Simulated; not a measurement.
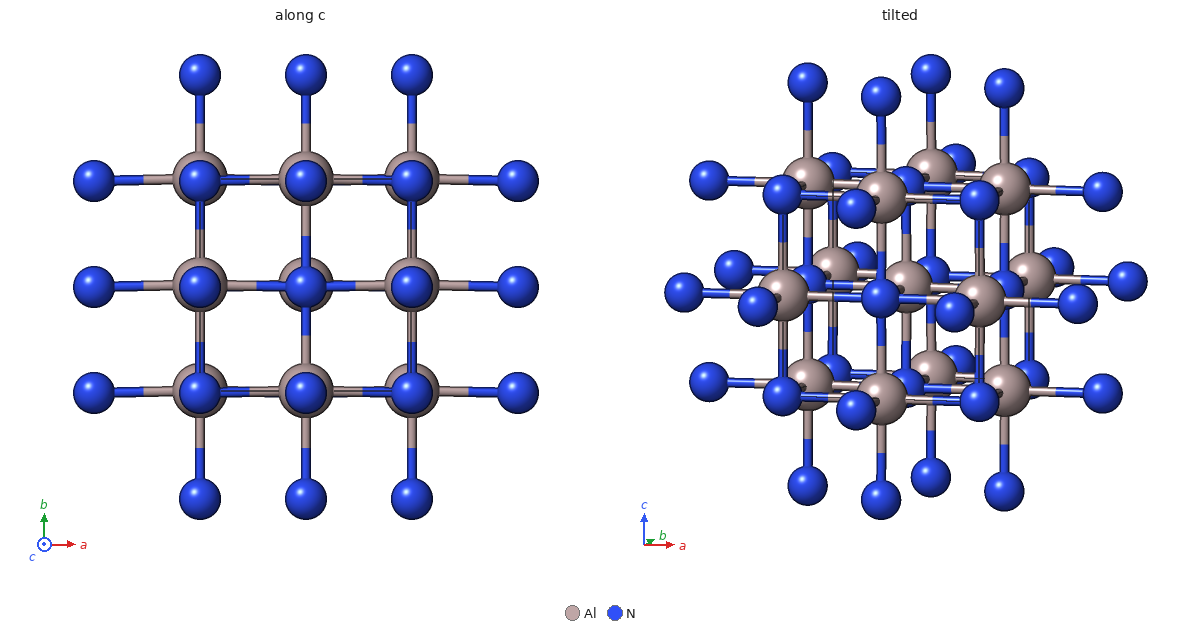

View along the c axis and slightly off an axis, drawn as a ball-and-stick model. Atoms at the boundary of the drawn cell (a repeat of the simulation cell) (the box) are drawn once for each face, edge or corner they touch. Some atoms of the next cells are drawn as well.

AlN, a = 4.07 Å, b = 4.07 Å, c = 4.07 Å, α = 90.00°, β = 90.00°, γ = 90.00°.

Computational set-up: unnamed code, DFT PBEsol, scalar-relativistic, plane waves, PAW, a 420 eV plane-wave basis, k-points about 0.27 Å⁻¹ apart, Gaussian smearing of 0.02 eV, no spin polarisation.

> Classify it as metallic or gapped, with the value.

An insulator at this level, with a gap of 4.37 eV on the k-mesh (the true edges may lie between mesh points, so the gap can be somewhat smaller).

> Give the pressure and its sign.

The computed pressure is -4.2 GPa (stretched: it would shrink).

Starting structure: a structure listed in the Materials Project. The cell was then strained or its atoms displaced on purpose. It was the input of a calculation with the program.

At this level of theory the cell isn't at rest (stretched, at -4 GPa), so its distances can differ from those at equilibrium, the more so the softer the solid.

Cost: the PBEsol single point behind this (2 atoms in its input) took 3.5 s of wall time on one thread (processor not recorded). The command was `dft run input.yaml --threads 1 --pin off --max-ram 1331MiB --backend cpu --events-out ev --progress --plain --runs-dir out`. The program was a development build.
